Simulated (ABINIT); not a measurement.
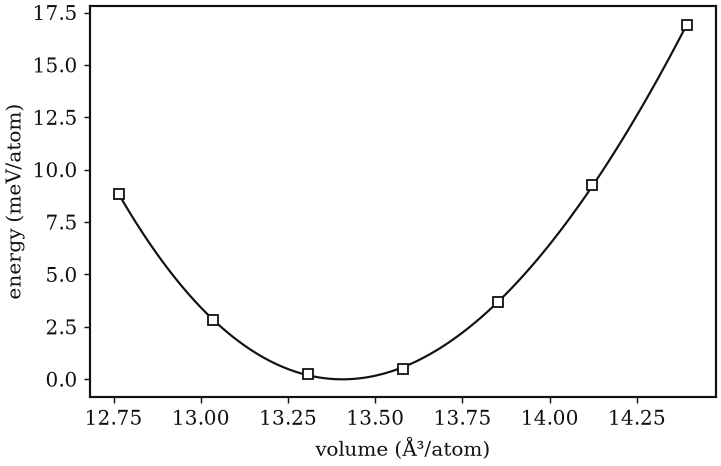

Plotted: energy against volume.

Method: plane-wave DFT, no spin polarisation; energies at scaled volumes of the given cell, shape and fractions fixed, counted from the fit's minimum, third-order Birch-Murnaghan fit (ABINIT 10.8.3). Level: HSE06.

> For which of these solids was it computed?
A. InP, F-43m (No. 216)
B. CaF₂, Fm-3m (No. 225)
C. BeTe, F-43m (No. 216)

B, CaF₂: energy from 0.26 meV/atom to 16.92 meV/atom, V0 13.41 Å³/atom, B0 84.7 GPa. The others give: BeTe, energy from 0.01 meV/atom to 65.89 meV/atom, V0 22.52 Å³/atom, B0 61.3 GPa; InP, energy from 0.29 meV/atom to 26.95 meV/atom, V0 25.3 Å³/atom, B0 72.2 GPa.

For BeTe, limits of the calculation: coarse exchange mesh; coarse k mesh; the fit and the printed pressures may not fully agree, or the minimum may lie near the end of the range; libxc hse convention; pressures at fixed basis lie under the slope of the energies.

For CaF₂, limits of the calculation: coarse exchange mesh; coarse k mesh; cutoff too low for stress; libxc hse convention; pressures at fixed basis lie under the slope of the energies; the cutoff is too low for a sound stress, which is left out.

For InP, limits of the calculation: coarse exchange mesh; coarse k mesh; cutoff too low for stress; libxc hse convention; pressures at fixed basis lie under the slope of the energies; the cutoff is too low for a sound stress, which is left out.

Timing: 3 timed runs behind this (HSE06 equation of state; inputs of 2 to 3 atoms) took 4.1 to 27 min of wall time each, on 4 MPI ranks of Arm Neoverse V1 or Arm Neoverse V2. Launch command: `mpirun --bind-to none -np 4 abinit run.abi > log 2>&1`. The hosts were shared with other jobs, which can slow a run.
